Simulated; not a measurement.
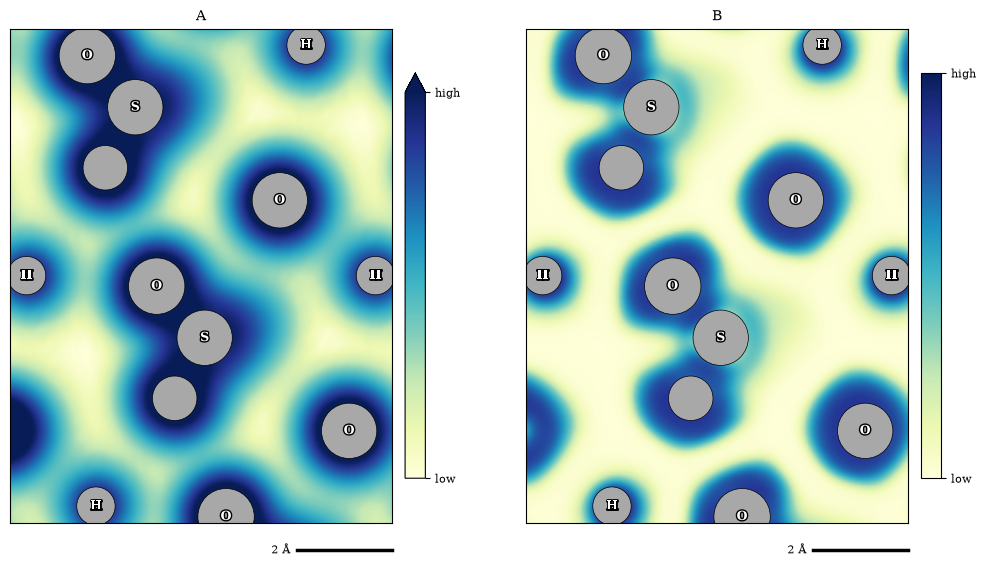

MgH₂SO₅: 2 fields on the (110) plane of the conventional cell, with unlabelled colour scales. Grey discs cover the atomic cores.

Space group C2/c.

These are results of DFT LDA, scalar-relativistic, plane waves, PAW, not measurements.

The panels show electron localisation function and valence pseudo-density in some order. Assign them.

Panel A: valence pseudo-density. Panel B: electron localisation function. From the grid: S–O (1.49 Å): the density is about 2.2 e/Å³ at the midpoint; the ELF peaks at about 0.85 between the atoms; a polar covalent bond.

Time and hardware: the LDA single point behind this (18 atoms in its input) took 7.5 s on 8 threads of AMD EPYC 9R45 (Zen 5), with a peak memory of 1.8 GiB. The host was shared with other jobs. The program was a development build.
